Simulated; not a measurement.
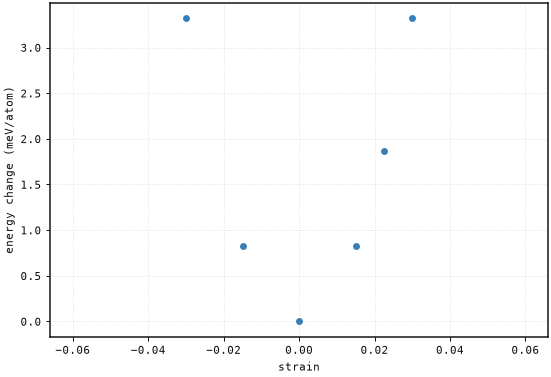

The figure shows the energy change against strain for MgSe, space group F-43m (No. 216).

Starting cell:
```xyz
2
Lattice="0.0000 2.9689 2.9689 2.9689 0.0000 2.9689 2.9689 2.9689 0.0000" Properties=species:S:1:pos:R:3 pbc="T T T"
Mg    0.0000    0.0000    0.0000
Se    1.4845    1.4845    1.4845
```

Computed with an electronic-structure code: homogeneous strain of a crystal along one Voigt pattern with engineering shear, fractional coordinates fixed, by plane-wave density functional theory with PAW datasets, free energies less that of the undisturbed cell; scalar-relativistic. Level: PBE, no spin polarisation.

wave cutoff 420 eV; k mesh 8×8×8; occupations Gaussian; smearing width 0.05 eV; k shift (0, 0, 0) (mesh steps); start as given; strain pattern (0, 0, 0, 0, 0, 1) (xx yy zz yz xz xy with engineering shear).

The points at strain −0.045, −0.015, 0.03 and 0.06 follow from computed ones by symmetry.

The points at strain −0.0600, −0.0450, 0.0375, 0.0450, 0.0525 and 0.0600 are left out of the plot. What values does the calculation give there?

```json
{"strain": "-0.0600", "energy change (meV/atom)": "13.30"}
{"strain": "-0.0450", "energy change (meV/atom)": "7.47"}
{"strain": "0.0375", "energy change (meV/atom)": "5.18"}
{"strain": "0.0450", "energy change (meV/atom)": "7.47"}
{"strain": "0.0525", "energy change (meV/atom)": "10.17"}
{"strain": "0.0600", "energy change (meV/atom)": "13.30"}
```

Caveats: reference crystal is not relaxed.

Time and hardware: 8 of the runs behind this (PBE single point; inputs of 2 atoms) took 2.2 to 6.3 s of wall time each (median 6.1 s), on one thread (processor not recorded). The program was a development build.
